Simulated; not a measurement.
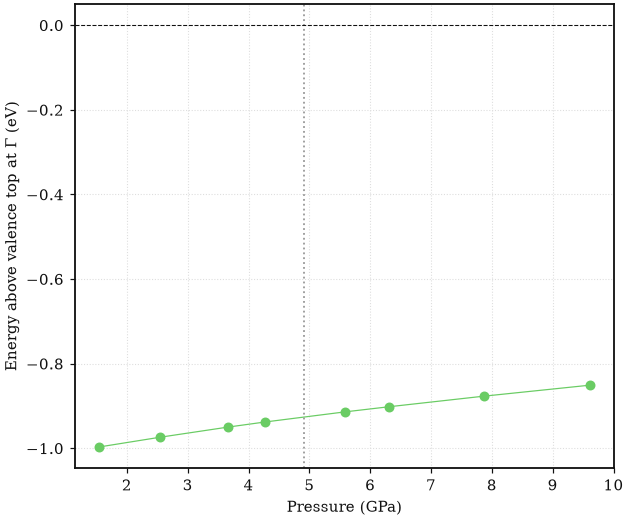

Lowest conduction level at Γ, counted from the valence-band top at Γ. A negative value at Γ means that the s-like level, then filled, lies under the p-like triplet: the bands are inverted and there is no gap. One run is left out (dotted line).

System: zincblende HgSe, space group F-43m, 2 atoms in the primitive cell. The cell is scaled uniformly. PBE, built-in PAW set, no spin polarisation, no spin-orbit coupling, 8×8×8 k mesh, 420 eV cutoff, Fermi-Dirac smearing of 0.01 eV.

```
pressure  Γ (eV)  volume (Å³/atom)
 1.5 GPa   −1.00             29.66
 2.5 GPa   −0.97             29.10
 3.7 GPa   −0.95             28.54
 4.3 GPa   −0.94             28.26
 5.6 GPa   −0.91             27.70
 6.3 GPa   −0.90             27.42
 7.9 GPa   −0.88             26.86
 9.6 GPa   −0.85             26.30
```

Question: Fill in the row for 4.9 GPa.

Answer: A fit through the other points gives −0.93 eV at Γ (a straight line). The run itself gives −0.93 eV, within 0.01 eV of the estimate.

Question: What is the pressure coefficient?

Answer: A straight line through the points has a slope of +18 at Γ (meV per GPa).

Spin-orbit coupling is left out, which matters for Hg and Se.

Cost: 9 timed runs behind this (inputs of 2 atoms) took 7.5 to 36 s of wall time each (median 7.7 s), on one thread of Arm Neoverse N1. Launch command: `dft run input.yaml --threads 1 --pin off --max-ram 3072MiB --backend cpu --events-out ev --progress --plain --runs-dir out`. The hosts were shared, so the times are rough. The program was a development build.
